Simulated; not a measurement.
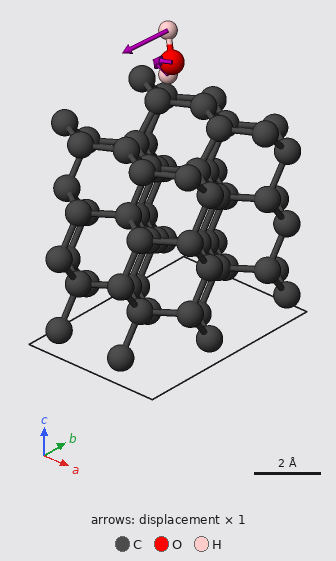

This is a constrained relaxation of a slab of composition H2C48O (cut from the Fd-3m phase). The starting structure is drawn; purple arrows show the displacements, at their true length.

The picture is a ball-and-stick view of the cell of the calculation, outlined in the plane, without the vacuum (origin shifted), seen from a free direction.

Case: 1 H2O a cell, upright, over a hollow C-C-C site. The slab is the (1 1 0) face of C with H2O on it. 24 atoms are held fixed.

The calculation used DFT PBE+D3(BJ), scalar-relativistic, plane waves, PAW. (plane-wave cutoff 420 eV; k-point mesh 3 × 2 × 1; occupations gaussian; smearing width 0.05 eV; no spin polarisation; dipole correction; atoms relaxed in a fixed cell; force threshold 0.04 eV/Å; at most 100 steps)

> Atoms of which element are displaced furthest, and by how much?

Hydrogen: up to 1.57 Å, against 0.67 Å for oxygen.

> What happened in the run?

An H atom moves most: 1.57 Å at 68° to the normal (−c side). Largest moves by element: H 1.57 Å, O 0.67 Å, C 0.02 Å. The cell doesn't change. Near-neighbour distances that change, for instance: H–O 0.990 → 0.971 Å, C–C 1.479 → 1.489 Å, C–C 1.593 → 1.599 Å. After 19 accepted moves (25 points after the start) the energy has fallen by 0.124 eV per cell of the calculation. The largest force component left free by the constraints goes from 0.8 to 0.022 eV/Å. The line search rejected the trial steps at points 2, 6, 12, 22, 24 of the run, counted from 0. 1 step only repeated the SCF at the same geometry. The run took 5.9 min on 4 threads of Intel(R) Xeon(R) 6975P-C (Granite Rapids) (shared host), peak memory 2.3 GiB.

Limits of the set-up: the k-point mesh may be coarse for a cell with partly filled bands; the periodic images lie only 5.0 Å apart, so the values are limited by the cell's size.
